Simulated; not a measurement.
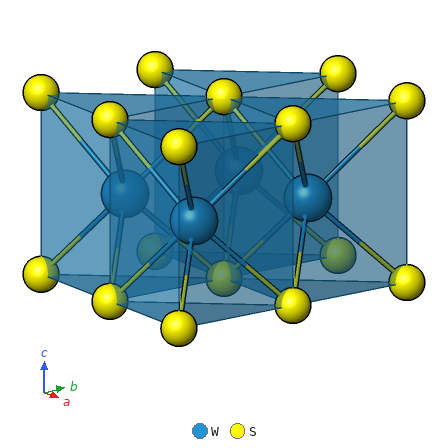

System: WS₂, space group P-6m2 (No. 187). The picture shows the slab (repeated in the plane, vacuum cut away).

Structure:
```xyz
3
Lattice="3.1458 0.0000 0.0000 -1.5729 2.7243 0.0000 0.0000 0.0000 16.9534" Properties=species:S:1:pos:R:3 pbc="T T T"
W     0.0000    1.8162    0.0000
S     1.5729    0.9081   15.3865
S     1.5729    0.9081    1.5669
```

Calculation: all atoms of one element of a crystal moved along a line, all else fixed, by plane-wave density functional theory with PAW datasets, free energies less that of the undisturbed cell; scalar-relativistic. Level: PBEsol, no spin polarisation.

wave cutoff 420 eV; k mesh 12×12×2; occupations Gaussian; smearing width 0.05 eV; k shift (0, 0, 0) (mesh steps); start relaxed; moved element S; direction (0, 0, 1) (Cartesian unit vector).

The points at displacement −0.075, −0.025, 0.05 and 0.1 follow from computed ones by symmetry.

Describe the result: the energy change and force along the direction (sum over moved atoms) against displacement. The displacement takes the values −0.1000, −0.0750, −0.0500, −0.0250, 0.0000, 0.0125, 0.0250, 0.0375, 0.0500, 0.0625, 0.0750, 0.0875, 0.1000 Å.

The energy rises on both sides of the starting structure, which is therefore the lowest of these points. The energy change is 0.1670 eV/cell at displacement −0.1000 Å and 0.1670 eV/cell at 0.1000 Å; the lowest computed point is at displacement 0.0000 Å (0.0000 eV/cell). The force along the direction (sum over moved atoms) falls from 3.33 eV/Å at displacement −0.1000 Å to −3.33 eV/Å at 0.1000 Å, and changes sign near 0.000 Å. The harmonic force constant k (E = k x²/2 near the start) is 33.5 eV/Å².

| displacement (Å) | energy change (eV/cell) | force along the direction (sum over moved atoms) (eV/Å) |
| --- | --- | --- |
| −0.1000 | 0.1670 | 3.33 |
| −0.0750 | 0.0941 | 2.50 |
| −0.0500 | 0.0418 | 1.67 |
| −0.0250 | 0.0105 | 0.84 |
| 0.0000 | 0.0000 | 0.00 |
| 0.0125 | 0.0026 | −0.42 |
| 0.0250 | 0.0105 | −0.84 |
| 0.0375 | 0.0235 | −1.26 |
| 0.0500 | 0.0418 | −1.67 |
| 0.0625 | 0.0654 | −2.09 |
| 0.0750 | 0.0941 | −2.50 |
| 0.0875 | 0.1279 | −2.92 |
| 0.1000 | 0.1670 | −3.33 |

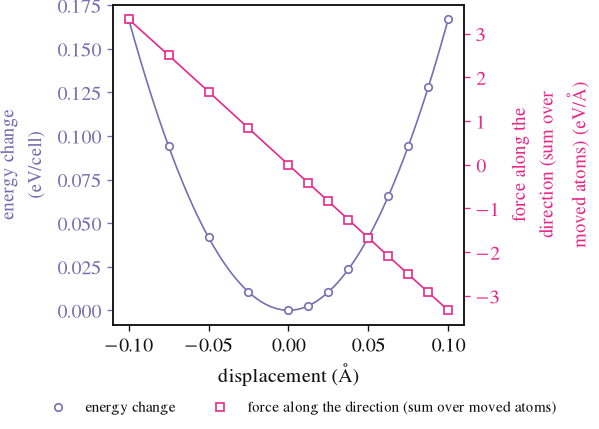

Time and hardware: 9 of the runs behind this (PBEsol single point; inputs of 3 atoms) took 6.3 to 9.5 s of wall time each (median 6.5 s), on 1 to 2 threads of Arm Neoverse V1 or Arm Neoverse V2. Launch command of the longest: `dft run input.yaml --threads 1 --pin off --max-ram 2560MiB --backend cpu --events-out ev --progress --plain --runs-dir out`. The hosts were shared with other jobs. The program was a development build.
